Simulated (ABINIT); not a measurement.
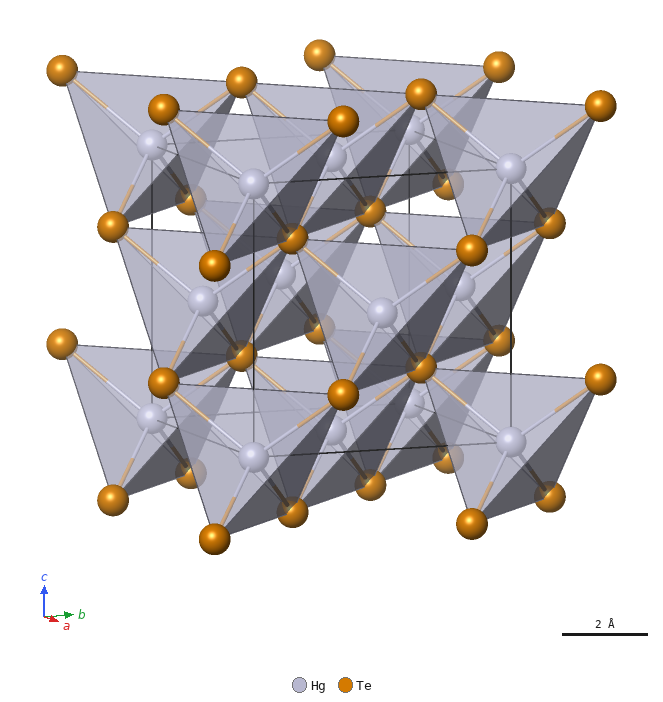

**Figure 1.** The structure as given in the input (polyhedral view of the cell 4 times as large as that of the calculation, set on its symmetry axes, seen slightly off an axis; polyhedra are completed across the faces of the cell). An atom can appear more than once, as a periodic image.

## Phonon bands calculation, with input and output: HgTe (part 1 of 3)

System: HgTe (2 atoms in the cell).
Method: Kohn-Sham DFT of a periodic cell, PBEsol, PseudoDojo NC SR PBEsol v0.4.1 standard, no spin polarisation (ABINIT 10.8.3).

The structure derives from an entry of the Crystallography Open Database.

### Input file
```
ndtset 4

pp_dirpath "./"
pseudos "Hg.upf, Te.upf"

acell 3*1.0
rprim
     0.0000000000     6.1613071818     6.1613071818
     6.1613071818     0.0000000000     6.1613071818
     6.1613071818     6.1613071818     0.0000000000
ntypat 2
znucl 80 52
natom 2
typat 1 2
chkprim 0
chksymtnons 0
tolsym 1.0e-6
xred
            0.0            0.0            0.0
            3/4            3/4            3/4

ecut 40.0
ecutsm 0.5

ngkpt 4 4 4
nshiftk 4
shiftk
     0.5000000000     0.5000000000     0.5000000000
     0.5000000000     0.0000000000     0.0000000000
     0.0000000000     0.5000000000     0.0000000000
     0.0000000000     0.0000000000     0.5000000000

ixc -116133

nband 26
occopt 3
tsmear 0.05 eV

nstep 80

prteig 0
prtebands 0
prtwf 0
prtden 0
prtpot 0

kptopt1 1
tolvrs1 1.0e-15
prtwf1 1
tolwfr1 1.0e-14
nbdbuf1 4
nline1 6

rfphon2 1
rfatpol2 1 2
rfdir2 1 1 1
getwfk2 1
kptopt2 2
nqpt2 1
qpt2 0.0 0.0 0.0
tolvrs2 1.0e-10

rfphon3 1
rfatpol3 1 2
rfdir3 1 1 1
getwfk3 1
kptopt3 3
nqpt3 1
qpt3 1/2 0.0 0.0
tolvrs3 1.0e-10

rfphon4 1
rfatpol4 1 2
rfdir4 1 1 1
getwfk4 1
kptopt4 3
nqpt4 1
qpt4 1/2 1/2 0.0
tolvrs4 1.0e-10
```

### File mrgddb.in
```
merged_DDB
HgTe
4
runo_DS1_DDB
runo_DS2_DDB
runo_DS3_DDB
runo_DS4_DDB
```

### File anaddb.abi
```
ddb_filepath "merged_DDB"
output_file "anaddb.abo"
outdata_prefix "ana"
asr 1
chneut 0
dipdip 0
dieflag 0
enunit 0
ifcflag 1
brav 1
ngqpt 2 2 2
nqshft 1
q1shft 0.0 0.0 0.0
nqpath 10
ndivsm 6
qpath
     0.0000000000     0.0000000000     0.0000000000
     0.5000000000     0.0000000000     0.5000000000
     0.5000000000     0.2500000000     0.7500000000
     0.3750000000     0.3750000000     0.7500000000
     0.0000000000     0.0000000000     0.0000000000
     0.5000000000     0.5000000000     0.5000000000
     0.6250000000     0.2500000000     0.6250000000
     0.5000000000     0.2500000000     0.7500000000
     0.5000000000     0.5000000000     0.5000000000
     0.3750000000     0.3750000000     0.7500000000
prtdos 2
ng2qpt 20 20 20
dosdeltae 2.0e-5
```

Run on 4 threads of AMD EPYC (Zen 5), 32 GiB of memory available, shared host.

Launched with:
```bash
mpirun --bind-to none -np 4 abinit run.abi > log 2>&1
mrgddb < mrgddb.in > mrgddb.log 2>&1
anaddb anaddb.abi > anaddb.log 2>&1
```

### Output
```
.Version 10.8.3 of ABINIT
 DATASET    1 : space group F-4 3 m (#216); Bravais cF (face-center cubic)
================================================================================
 Values of the parameters that define the memory need for DATASET  1.
     intxc =       0    ionmov =       0      iscf =       7    lmnmax =       7
     lnmax =       7     mgfft =      50  mpssoang =       4    mqgrid =    3001
     natom =       2  nloc_mem =       1    nspden =       1   nspinor =       1
    nsppol =       1      nsym =      24    n1xccc =    2501    ntypat =       2
    occopt =       3   xclevel =       2
       mpw =        5691          nfft =      125000          nkpt =          10
================================================================================
================================================================================

 DATASET    2 : space group F-4 3 m (#216); Bravais cF (face-center cubic)
================================================================================
 Values of the parameters that define the memory need for DATASET  2 (RF).
     intxc =       0      iscf =       7    lmnmax =       7     lnmax =       7
     mgfft =      50  mpssoang =       4    mqgrid =    3001     natom =       2
  nloc_mem =       1    nspden =       1   nspinor =       1    nsppol =       1
      nsym =      24    n1xccc =    2501    ntypat =       2    occopt =       3
   xclevel =       2
      nfft =      125000          nkpt =         128
================================================================================
================================================================================

 DATASET    3 : space group F-4 3 m (#216); Bravais cF (face-center cubic)
================================================================================
 Values of the parameters that define the memory need for DATASET  3 (RF).
     intxc =       0      iscf =       7    lmnmax =       7     lnmax =       7
     mgfft =      50  mpssoang =       4    mqgrid =    3001     natom =       2
  nloc_mem =       1    nspden =       1   nspinor =       1    nsppol =       1
      nsym =      24    n1xccc =    2501    ntypat =       2    occopt =       3
   xclevel =       2
      nfft =      125000          nkpt =         256
================================================================================
================================================================================

 DATASET    4 : space group F-4 3 m (#216); Bravais cF (face-center cubic)
================================================================================
 Values of the parameters that define the memory need for DATASET  4 (RF).
     intxc =       0      iscf =       7    lmnmax =       7     lnmax =       7
     mgfft =      50  mpssoang =       4    mqgrid =    3001     natom =       2
  nloc_mem =       1    nspden =       1   nspinor =       1    nsppol =       1
      nsym =      24    n1xccc =    2501    ntypat =       2    occopt =       3
   xclevel =       2
      nfft =      125000          nkpt =         256
================================================================================
================================================================================

--------------------------------------------------------------------------------
------------- Echo of variables that govern the present computation ------------
--------------------------------------------------------------------------------
 -outvars: echo values of preprocessed input variables --------
            acell      1.0000000000E+00  1.0000000000E+00  1.0000000000E+00 Bohr
              amu      2.00590000E+02  1.27600000E+02
          chkprim           0
      chksymtnons           0
             ecut      4.00000000E+01 Hartree
           ecutsm      5.00000000E-01 Hartree
           getwfk1          0
           getwfk2          1
           getwfk3          1
           getwfk4          1
              ixc     -116133
           jdtset        1    2    3    4
                       outvar_i_n : Printing only first  50 k-points.
           kptopt1          1
           kptopt2          2
           kptopt3          3
           kptopt4          3
         kptrlatt        4   -4    4     -4    4    4     -4   -4    4
          kptrlen      4.92904575E+01
            natom           2
            nband1         26
            nband2         26
            nband3         26
            nband4         26
           nbdbuf1          4
           nbdbuf2          2
           nbdbuf3          2
           nbdbuf4          2
           ndtset           4
            ngfft          50      50      50
             nkpt1         10
             nkpt2        128
             nkpt3        256
             nkpt4        256
            nline1          6
            nline2          4
            nline3          4
            nline4          4
             nqpt1          0
             nqpt2          1
             nqpt3          1
             nqpt4          1
            nstep          80
             nsym          24
           ntypat           2
                       prtocc : prtvol=0, do not print more k-points.
                       prtocc : prtvol=0, do not print more k-points.
                       prtocc : prtvol=0, do not print more k-points.
           occopt           3
        optdriver1          0
        optdriver2          1
        optdriver3          1
        optdriver4          1
           prtden           0
        prtebands           0
           prteig           0
            prtwf1          1
            prtwf2          0
            prtwf3          0
            prtwf4          0
              qpt1     0.00000000E+00  0.00000000E+00  0.00000000E+00
              qpt2     0.00000000E+00  0.00000000E+00  0.00000000E+00
              qpt3     5.00000000E-01  0.00000000E+00  0.00000000E+00
              qpt4     5.00000000E-01  5.00000000E-01  0.00000000E+00
           rfphon1          0
           rfphon2          1
           rfphon3          1
           rfphon4          1
            rprim      0.0000000000E+00  6.1613071818E+00  6.1613071818E+00
                       6.1613071818E+00  0.0000000000E+00  6.1613071818E+00
                       6.1613071818E+00  6.1613071818E+00  0.0000000000E+00
           shiftk      5.00000000E-01  5.00000000E-01  5.00000000E-01
          spgroup         216
           tolsym      1.00000000E-06
           tolvrs1     1.00000000E-15
           tolvrs2     1.00000000E-10
           tolvrs3     1.00000000E-10
           tolvrs4     1.00000000E-10
           tolwfr1     1.00000000E-14
           tolwfr2     0.00000000E+00
           tolwfr3     0.00000000E+00
           tolwfr4     0.00000000E+00
           tsmear      1.83746611E-03 Hartree
            typat      1  2
                       outvars : Printing only first  50 k-points.
           xangst      0.0000000000E+00  0.0000000000E+00  0.0000000000E+00
                       4.8906350217E+00  4.8906350217E+00  4.8906350217E+00
            xcart      0.0000000000E+00  0.0000000000E+00  0.0000000000E+00
                       9.2419607727E+00  9.2419607727E+00  9.2419607727E+00
             xred      0.0000000000E+00  0.0000000000E+00  0.0000000000E+00
                       7.5000000000E-01  7.5000000000E-01  7.5000000000E-01
            znucl       80.00000   52.00000

================================================================================

 chkinp: Checking input parameters for consistency, jdtset=   1.

 chkinp: Checking input parameters for consistency, jdtset=   2.

 chkinp: Checking input parameters for consistency, jdtset=   3.

 chkinp: Checking input parameters for consistency, jdtset=   4.

================================================================================
== DATASET  1 ==================================================================

--- !DatasetInfo
iteration_state: {dtset: 1, }
dimensions: {natom: 2, nkpt: 10, mband: 26, nsppol: 1, nspinor: 1, nspden: 1, mpw: 5691, }
cutoff_energies: {ecut:  40.0, pawecutdg:  -1.0, }
electrons: {nelect:   3.60000000E+01, charge:   0.00000000E+00, occopt:   3.00000000E+00, tsmear:   1.83746611E-03, }
meta: {optdriver: 0, ionmov: 0, optcell: 0, iscf: 7, paral_kgb: 0, }
...

 Real(R)+Recip(G) space primitive vectors, cartesian coordinates (Bohr,Bohr^-1):
 R(1)=  0.0000000  6.1613072  6.1613072  G(1)= -0.0811516  0.0811516  0.0811516
 R(2)=  6.1613072  0.0000000  6.1613072  G(2)=  0.0811516 -0.0811516  0.0811516
 R(3)=  6.1613072  6.1613072  0.0000000  G(3)=  0.0811516  0.0811516 -0.0811516
 Unit cell volume ucvol=  4.6778747E+02 bohr^3
 Angles (23,13,12)=  6.00000000E+01  6.00000000E+01  6.00000000E+01 degrees

 getcut: wavevector=  0.0000  0.0000  0.0000  ngfft=  50  50  50
         ecut(hartree)=     40.000   => boxcut(ratio)=   2.01633

--- Pseudopotential description ------------------------------------------------
- pspini: atom type   1  psp file is ./Hg.upf
  80.00000  20.00000  180301                  znucl, zion, pspdat
12 -116133 3 -1 1246                          pspcod,pspxc,lmax,lloc,mmax
     nproj     2     2     2     1

- pspini: atom type   2  psp file is ./Te.upf
  52.00000  16.00000  180301                  znucl, zion, pspdat
12 -116133 2 -1 1294                          pspcod,pspxc,lmax,lloc,mmax
     nproj     2     2     2     0

   2.42465635E+03                                ecore*ucvol(ha*bohr**3)
--------------------------------------------------------------------------------

================================================================================

--- !BeginCycle
iteration_state: {dtset: 1, }
solver: {iscf: 7, nstep: 80, nline: 6, wfoptalg: 0, }
tolerances: {tolwfr: 1.00E-14, tolvrs: 1.00E-15, }
...

     iter   Etot(hartree)      deltaE(h)  residm     vres2
 ETOT  1  -271.17628424449    -2.712E+02 5.205E-02 1.380E+02
 ETOT  2  -271.23692653657    -6.064E-02 7.723E-07 3.372E+01
 ETOT  3  -271.24189890862    -4.972E-03 9.377E-05 8.102E-01
 ETOT  4  -271.24199789615    -9.899E-05 1.774E-06 4.721E-02
 ETOT  5  -271.24199907832    -1.182E-06 1.339E-07 3.109E-03
 ETOT  6  -271.24199922668    -1.484E-07 8.105E-09 5.826E-05
 ETOT  7  -271.24199922898    -2.301E-09 1.966E-10 9.247E-07
 ETOT  8  -271.24199922903    -5.559E-11 1.663E-12 1.190E-07
 ETOT  9  -271.24199922903    -4.547E-13 1.774E-13 2.206E-08
 ETOT 10  -271.24199922903     5.002E-12 8.613E-14 3.793E-10
 ETOT 11  -271.24199922904    -1.444E-11 9.934E-15 3.018E-12
 ETOT 12  -271.24199922903     1.614E-11 9.894E-15 6.090E-14
 ETOT 13  -271.24199922904    -1.637E-11 9.909E-15 1.046E-15
 ETOT 14  -271.24199922904     5.912E-12 9.914E-15 2.940E-17

 At SCF step   14  max residual=  9.91E-15 < tolwfr=  1.00E-14 AND vres2   =  2.94E-17 < tolvrs=  1.00E-15 =>converged.

 Cartesian components of stress tensor (hartree/bohr^3)
  sigma(1 1)=  5.27748454E-06  sigma(3 2)=  0.00000000E+00
  sigma(2 2)=  5.27748454E-06  sigma(3 1)=  0.00000000E+00
  sigma(3 3)=  5.27748454E-06  sigma(2 1)=  0.00000000E+00

--- !ResultsGS
iteration_state: {dtset: 1, }
comment   : Summary of ground state results
lattice_vectors:
- [  0.0000000,   6.1613072,   6.1613072, ]
- [  6.1613072,   0.0000000,   6.1613072, ]
- [  6.1613072,   6.1613072,   0.0000000, ]
lattice_lengths: [   8.71340,    8.71340,    8.71340, ]
lattice_angles: [ 60.000,  60.000,  60.000, ] # degrees, (23, 13, 12)
lattice_volume:   4.6778747E+02
convergence: {deltae:  5.912E-12, res2:  2.940E-17, residm:  9.914E-15, diffor: null, }
etotal    :  -2.71241999E+02
entropy   :   0.00000000E+00
fermie    :   1.69515481E-01
cartesian_stress_tensor: # hartree/bohr^3
- [  5.27748454E-06,   0.00000000E+00,   0.00000000E+00, ]
- [  0.00000000E+00,   5.27748454E-06,   0.00000000E+00, ]
- [  0.00000000E+00,   0.00000000E+00,   5.27748454E-06, ]
pressure_GPa:  -1.5527E-01
xred      :
- [  0.0000E+00,   0.0000E+00,   0.0000E+00, Hg]
- [  7.5000E-01,   7.5000E-01,   7.5000E-01, Te]
cartesian_forces: # hartree/bohr
- [  8.19421860E-30,   8.19421860E-30,  -2.45826558E-29, ]
- [ -8.19421860E-30,  -8.19421860E-30,   2.45826558E-29, ]
force_length_stats: {min:   2.71771486E-29, max:   2.71771486E-29, mean:   2.71771486E-29, }
...

 Integrated electronic density in atomic spheres:
 ------------------------------------------------
 Atom  Sphere_radius  Integrated_density
    1        2.00000         16.46772800
    2        2.00000         11.94385924
================================================================================

 ----iterations are completed or convergence reached----

 Mean square residual over all n,k,spin=   30.959E-16; max=  99.141E-16
 reduced coordinates (array xred) for    2 atoms
       0.000000000000      0.000000000000      0.000000000000
       0.750000000000      0.750000000000      0.750000000000
 rms dE/dt=  1.9626E-28; max dE/dt=  2.6926E-28; dE/dt below (all hartree)
    1       0.000000000000      0.000000000000     -0.000000000000
    2       0.000000000000      0.000000000000     -0.000000000000
```
